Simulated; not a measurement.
**Ga₂O₃ (slab): density, localisation and related maps**

```yaml
crystal:
  lattice:
    - [3.04735, 0.00000, 0.00000]
    - [0.00000, 5.81051, 0.00000]
    - [0.00000, 0.00000, 25.09588]
  atoms:
    - { symbol: O, position: [0.50000, 0.28482, 0.29985] }
    - { symbol: O, position: [0.50000, 0.71585, 0.30044] }
    - { symbol: Ga, position: [0.00000, 0.49998, 0.31108] }
    - { symbol: Ga, position: [0.50000, 0.00097, 0.33497] }
    - { symbol: O, position: [0.00000, 0.00260, 0.37728] }
    - { symbol: O, position: [0.00000, 0.49703, 0.38675] }
    - { symbol: Ga, position: [0.50000, 0.50273, 0.42751] }
    - { symbol: Ga, position: [0.00000, 0.98987, 0.45515] }
    - { symbol: O, position: [0.50000, 0.78142, 0.46152] }
    - { symbol: O, position: [0.50000, 0.22294, 0.46347] }
    - { symbol: O, position: [0.00000, 0.02525, 0.53653] }
    - { symbol: O, position: [0.00000, 0.46676, 0.53848] }
    - { symbol: Ga, position: [0.50000, 0.25832, 0.54485] }
    - { symbol: Ga, position: [0.00000, 0.74546, 0.57249] }
    - { symbol: O, position: [0.50000, 0.75116, 0.61325] }
    - { symbol: O, position: [0.50000, 0.24558, 0.62272] }
    - { symbol: Ga, position: [0.00000, 0.24721, 0.66503] }
    - { symbol: Ga, position: [0.50000, 0.74821, 0.68892] }
    - { symbol: O, position: [0.00000, 0.53233, 0.69956] }
    - { symbol: O, position: [0.00000, 0.96337, 0.70015] }
```

Theory: DFT PBEsol, scalar-relativistic, plane waves, PAW.

Core electrons are frozen (PAW), and the valence fields are smoothed inside the atomic spheres.

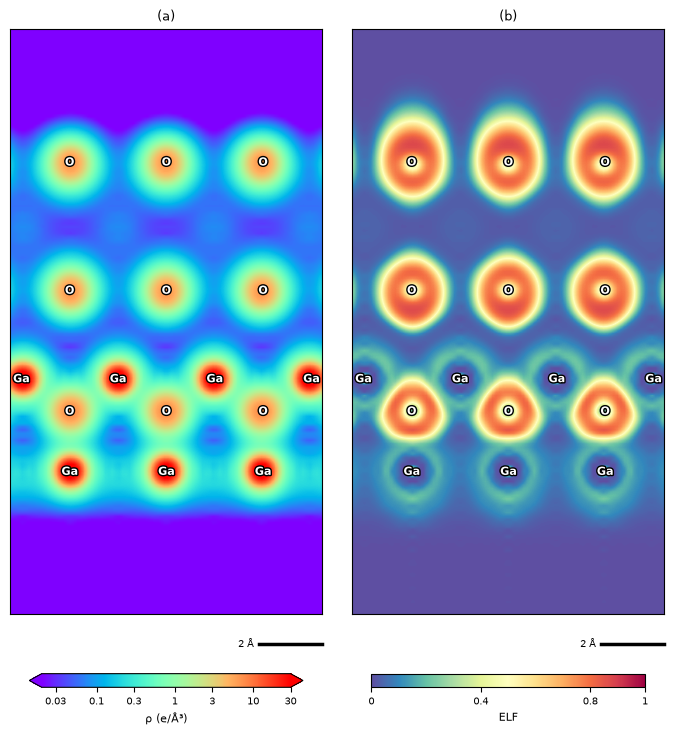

Figure 1. (a) valence pseudo-density; (b) ELF on the (010) plane of the calculation cell, a cut from vacuum to vacuum.

Q: What do the fields say about this system?

A:
- The plane passes through Ga and O nuclei.
- Ga–O (1.84 Å): the density is about 0.85 e/Å³ at the midpoint; the ELF peaks at about 0.80 in the valence shell of O, 0.6 Å from its nucleus, and is about 0.40 at the midpoint.
- Ga–O (1.90 Å): the density is about 0.77 e/Å³ at the midpoint; the ELF peaks at about 0.85 in the valence shell of O, 0.6 Å from its nucleus, and is about 0.35 at the midpoint.
- The density dies away to nearly zero in the vacuum.
- The ELF also peaks beside O, away from the bonds: lone-pair regions.

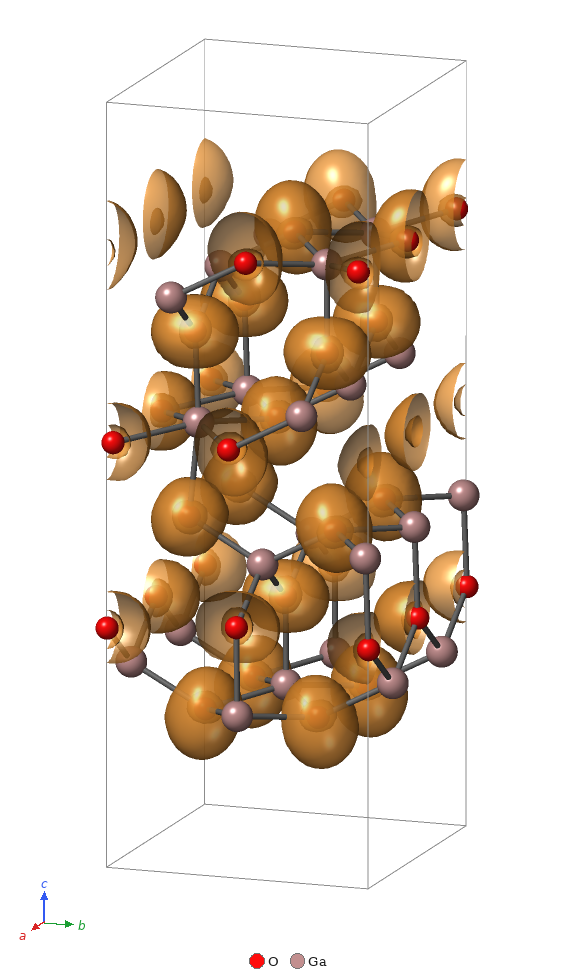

Figure 2. Isosurface of the ELF at 0.7 (orange), seen slightly off an axis. Core shells and regions of very low density are left out. Sticks mark near contacts.

Q: Where are the electrons localised?

A: The surface consists of twelve regions wrapped around O (the valence shell of each), counted in one cell of 20 atoms. Counts are for one cell; the picture repeats the cell along the surface. Along the contacts the grid gives the following. Ga–O (1.83 Å): the ELF peaks at about 0.80 in the valence shell of O, 0.6 Å from its nucleus, and is about 0.40 at the midpoint.

Q: Does the calculation make it a metal, or give it a gap?

A: It is gapped, with a Kohn–Sham gap of 2.2 eV on the k-point mesh (the band edges may lie off the mesh, which would make the gap smaller).

Time and hardware: the PBEsol relaxation behind this (20 atoms in its input) took 4.2 min of wall time on 2 threads of Arm Neoverse V2, with a peak memory of 1.2 GiB. The command was `dft run input.yaml --threads 2 --pin off --max-ram 5120MiB --backend cpu --events-out ev --progress --plain --runs-dir out`. The host was shared, and the program was a development build.
